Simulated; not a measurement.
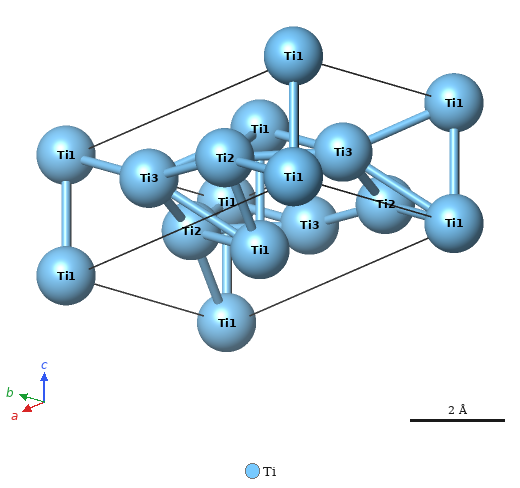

The input geometry of the first run (ball-and-stick view of the cell 2 times as large as that of the calculation, set on its symmetry axes, seen at an oblique angle; atoms are numbered from 1 in the order of the input).

**What a change does: single-point calculation on Ti**

System: Ti (3 atoms in the cell).
Method of the first run: DFT LDA, scalar-relativistic, plane waves, PAW, PAW set soft_1, no spin polarisation.

The structure derives from a Materials Project entry. Text and figures count atoms from 1; the logs count them from 0 in places.

### Input, the first run
```yaml
crystal:
  lattice:
    - [4.4510581778, 0.0, 0.0]
    - [-2.2255290889, 3.8547294557, 0.0]
    - [0.0, 0.0, 2.770439276]
  atoms:
    - { symbol: Ti, position: [-0.0294986034, 0.0, 0.0] }
    - { symbol: Ti, position: [0.348082635, 0.6666666667, 0.4484919228] }
    - { symbol: Ti, position: [0.6814159684, 0.3333333333, 0.5515080772] }
basis:
  ecutwfc: 520.0
kpoints:
  mp_grid: { grid: [12, 12, 14] }
hamiltonian:
  xc: lda
  pseudopotentials: { kind: paw, paw: { folder: soft_1 } }
scf:
  occupations: { method: gaussian, width: 0.15 }
output:
  forces: true
  stress: true
  eigenvalues: true
```

Command:
```bash
dft run input.yaml --threads 2 --pin off --max-ram 4096MiB --backend cpu --events-out ev --progress --plain --runs-dir out
```

Hardware: 2 threads of Arm Neoverse N1, 98 GiB of memory available, shared host.

### Output, shortened to warnings, some set-up lines, iterations and results (the first run)
```
Warning: [file] the record states the generating functional pbe (its physics header spells it `PBE`), which answers neither for hamiltonian.xc's functional nor for the lda family's — results may be inconsistent (PPs are generated against a specific XC)
Basis set: ecut = 520 eV, 1289 PW (Γ)
Symmetry: 2 space group operations
k-points: 554 of 2016 (time reversal used)
Initial density: superposition of atomic densities (chi_scale 0.1, normalization cell)
[...]
SCF iter   1: F=—  HF=-7351.558675 eV  |F-HF|=—  |Δ(HF+E_count)|=         —  Δρ=6.21e-2  dr2=2.06e0  ethr=3.10e-3  ⟨swp⟩=3.1  Hψ=41993  notcnv=0
SCF iter   2: F=—  HF=-7351.054110 eV  |F-HF|=—  |Δ(HF+E_count)|=   5.05e-1  Δρ=3.16e-2  dr2=6.09e-1  ethr=3.10e-3  ⟨swp⟩=2.0  Hψ=21494  notcnv=0
SCF iter   3: F=—  HF=-7350.882058 eV  |F-HF|=—  |Δ(HF+E_count)|=   1.72e-1  Δρ=4.76e-3  dr2=2.74e-2  ethr=1.69e-3  ⟨swp⟩=2.1  Hψ=18139  notcnv=0
SCF iter   4: F=—  HF=-7350.877960 eV  |F-HF|=—  |Δ(HF+E_count)|=   4.10e-3  Δρ=2.59e-3  dr2=7.65e-3  ethr=7.62e-5  ⟨swp⟩=2.0  Hψ=20089  notcnv=0
SCF iter   5: F=—  HF=-7350.876156 eV  |F-HF|=—  |Δ(HF+E_count)|=   1.80e-3  Δρ=6.49e-4  dr2=3.35e-4  ethr=2.13e-5  ⟨swp⟩=2.0  Hψ=15550  notcnv=0
SCF iter   6: F=—  HF=-7350.876128 eV  |F-HF|=—  |Δ(HF+E_count)|=   2.81e-5  Δρ=1.64e-4  dr2=2.21e-5  ethr=9.31e-7  ⟨swp⟩=2.0  Hψ=15590  notcnv=0
SCF iter   7: F=—  HF=-7350.876125 eV  |F-HF|=—  |Δ(HF+E_count)|=   2.15e-6  Δρ=5.71e-5  dr2=3.45e-6  ethr=6.13e-8  ⟨swp⟩=2.0  Hψ=18459  notcnv=0
SCF iter   8: F=-7350.876125 eV  HF=-7350.876125 eV  |F-HF|=1.50e-8  |Δ(HF+E_count)|=   7.95e-7  Δρ=8.01e-6  dr2=2.73e-8  ethr=2.78e-10  ⟨swp⟩=3.1  Hψ=47537  notcnv=0
SCF 1 converged in 8 iterations: F = -7350.876125 eV  dr2 = 2.73e-8
SCF converged after 8 iterations
Free energy (F): -7350.876125 eV
Harris-Foulkes:  -7350.876125 eV  (|F-HF|=1.50e-8)
Internal energy: -7350.841105 eV  (E = F + TS)
E sigma→0 (E₀):  -7350.858615 eV
Entropy (-TS):   -0.035020 eV (-11.673 meV/atom)
Fermi energy:    14.285523 eV
--- Per-component energies (eV) ---
  E_band       = -422.839500
  E_kinetic    = 850.853233
  E_local      = -2508.062317  (includes V_loc(G=0)·N_el)
  E_nonlocal   = 196.358455
  E_hartree    = 1001.798900
  E_xc         = -347.368426
  E_vxc        = -437.724418  (∫ρ·V_xc dr)
  E_paw        = -2983.452735  (= ΣΔE_a)
  E_vpaw       = -527.855898  (= ΣTr[D̂ρ^β])
  E_aug_tail   = -0.000083  (compensation charges beyond the density's cutoff)
  E_ewald      = -3561.945984
  E_core_change = 0.977852  (= ΣΔE_core)
  E_smearing   = -0.035020  (= −TS)
  E_closure    = -0.000000  (closes the sum)
  Σ components = -7350.876125   (vs F -7350.876125, Δ=0.00e0)
--- Forces (eV/Å), atoms counted from 1 ---
  atom   1  Ti     0.80258277     0.00000000     0.00000000
  atom   2  Ti    -0.40127836    -0.13911421     0.45252728
  atom   3  Ti    -0.40127836     0.13911421    -0.45252728
  max |Σ_I F_I| component: 2.61e-5 eV/Å
--- Stress (GPa, compression-positive) ---
        1.571210       0.000000       0.000000
        0.000000       0.811007      -0.095150
        0.000000      -0.095150       1.238013
  P = ⅓ Tr σ = 1.2067 GPa (12.067 kbar)
```

For the second run the input was changed thus:
```diff
-basis:
-  ecutwfc: 520.0
+  dispersion: d3bj
```

How does the second run compare with the first run?

The total energies belong to different models, so their difference says nothing on which is more stable or more accurate. The pressure goes from 1.21 to −5.78 GPa. The number of SCF iterations is the same. The plane waves at Γ go from 1289 to 939.

### Output, shortened to warnings, some set-up lines, iterations and results (the second run)
```
Warning: [file] the record states the generating functional pbe (its physics header spells it `PBE`), which answers neither for hamiltonian.xc's functional nor for the lda family's — results may be inconsistent (PPs are generated against a specific XC)
Warning: the engine holds no damping parameters fitted to this dispersion correction and functional, so the run takes those fitted to pbe (hamiltonian.dispersion, under Limitations)
Basis set: ecut = 420 eV, 939 PW (Γ)
Symmetry: 2 space group operations
k-points: 554 of 2016 (time reversal used)
Initial density: superposition of atomic densities (chi_scale 0.1, normalization cell)
[...]
SCF iter   1: F=—  HF=-7353.542008 eV  |F-HF|=—  |Δ(HF+E_count)|=         —  Δρ=6.21e-2  dr2=2.06e0  ethr=3.10e-3  ⟨swp⟩=3.1  Hψ=41467  notcnv=0
SCF iter   2: F=—  HF=-7353.037371 eV  |F-HF|=—  |Δ(HF+E_count)|=   5.05e-1  Δρ=3.16e-2  dr2=6.08e-1  ethr=3.10e-3  ⟨swp⟩=2.0  Hψ=21515  notcnv=0
SCF iter   3: F=—  HF=-7352.865472 eV  |F-HF|=—  |Δ(HF+E_count)|=   1.72e-1  Δρ=4.75e-3  dr2=2.74e-2  ethr=1.69e-3  ⟨swp⟩=2.1  Hψ=18146  notcnv=0
SCF iter   4: F=—  HF=-7352.861283 eV  |F-HF|=—  |Δ(HF+E_count)|=   4.19e-3  Δρ=2.57e-3  dr2=7.63e-3  ethr=7.61e-5  ⟨swp⟩=2.0  Hψ=20062  notcnv=0
SCF iter   5: F=—  HF=-7352.859468 eV  |F-HF|=—  |Δ(HF+E_count)|=   1.82e-3  Δρ=6.37e-4  dr2=3.34e-4  ethr=2.12e-5  ⟨swp⟩=2.0  Hψ=15540  notcnv=0
SCF iter   6: F=—  HF=-7352.859436 eV  |F-HF|=—  |Δ(HF+E_count)|=   3.16e-5  Δρ=1.61e-4  dr2=2.18e-5  ethr=9.29e-7  ⟨swp⟩=2.0  Hψ=15591  notcnv=0
SCF iter   7: F=—  HF=-7352.859433 eV  |F-HF|=—  |Δ(HF+E_count)|=   3.53e-6  Δρ=5.35e-5  dr2=2.97e-6  ethr=6.05e-8  ⟨swp⟩=2.0  Hψ=18276  notcnv=0
SCF iter   8: F=-7352.859432 eV  HF=-7352.859432 eV  |F-HF|=1.21e-8  |Δ(HF+E_count)|=   6.22e-7  Δρ=7.90e-6  dr2=2.53e-8  ethr=2.78e-10  ⟨swp⟩=3.1  Hψ=46010  notcnv=0
SCF 1 converged in 8 iterations: F = -7352.859432 eV  dr2 = 2.53e-8
SCF converged after 8 iterations
Free energy (F): -7352.859432 eV
Harris-Foulkes:  -7352.859432 eV  (|F-HF|=1.21e-8)
Internal energy: -7352.824411 eV  (E = F + TS)
E sigma→0 (E₀):  -7352.841922 eV
Entropy (-TS):   -0.035021 eV (-11.674 meV/atom)
Fermi energy:    14.285758 eV
--- Per-component energies (eV) ---
  E_band       = -422.834247
  E_kinetic    = 850.886537
  E_local      = -2508.061156  (includes V_loc(G=0)·N_el)
  E_nonlocal   = 196.319385
  E_hartree    = 1001.795949
  E_xc         = -347.382820
  E_vxc        = -437.744251  (∫ρ·V_xc dr)
  E_paw        = -2983.427902  (= ΣΔE_a)
  E_vpaw       = -527.819784  (= ΣTr[D̂ρ^β])
  E_aug_tail   = -0.000243  (compensation charges beyond the density's cutoff)
  E_ewald      = -3561.945984
  E_disp       = -1.986029  (pairwise vdW)
  E_core_change = 0.977852  (= ΣΔE_core)
  E_smearing   = -0.035021  (= −TS)
  E_closure    = -0.000000  (closes the sum)
  Σ components = -7352.859432   (vs F -7352.859432, Δ=0.00e0)
--- Forces (eV/Å), atoms counted from 1 ---
  atom   1  Ti     0.79991606     0.00000000     0.00000000
  atom   2  Ti    -0.39994564    -0.13917578     0.45317037
  atom   3  Ti    -0.39994564     0.13917578    -0.45317037
  max |Σ_I F_I| component: 2.48e-5 eV/Å
--- Stress (GPa, compression-positive) ---
       -5.427054       0.000000       0.000000
        0.000000      -6.185801      -0.094442
        0.000000      -0.094442      -5.719996
  P = ⅓ Tr σ = -5.7776 GPa (-57.776 kbar)
```

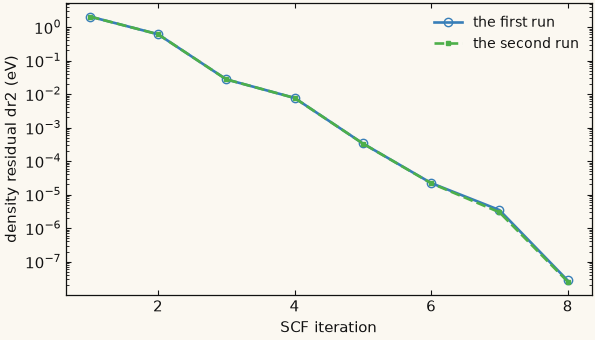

Convergence of the two runs: density residual dr2 against the SCF iteration. The first run takes 8 iterations in all, and the second run takes 8.

### The two runs side by side

| quantity | the first run | the second run |
| --- | --- | --- |
| outcome | converged | converged |
| free energy per atom (eV) | −2450.2920 | −2450.9531 |
| energy per atom, smearing taken to zero (eV) | −2450.2862 | −2450.9473 |
| gap on the mesh (eV) | 0.00 | 0.00 |
| pressure (GPa) | 1.21 | −5.78 |
| largest force (eV/Å) | 0.803 | 0.800 |
| SCF iterations | 8 | 8 |
| irreducible k-points | 554 | 554 |
| plane waves at Γ | 1289 | 939 |
| wall time (shared host) | 69 s | 53 s |

For the first run: Warnings: the PAW datasets were made with another functional. For the second run: Warnings: the PAW datasets were made with another functional; the dispersion correction has no parameters fitted for this combination and takes those fitted for PBE. The cell is under a tension of 5.8 GPa at this level, so it is not at its volume of zero pressure.
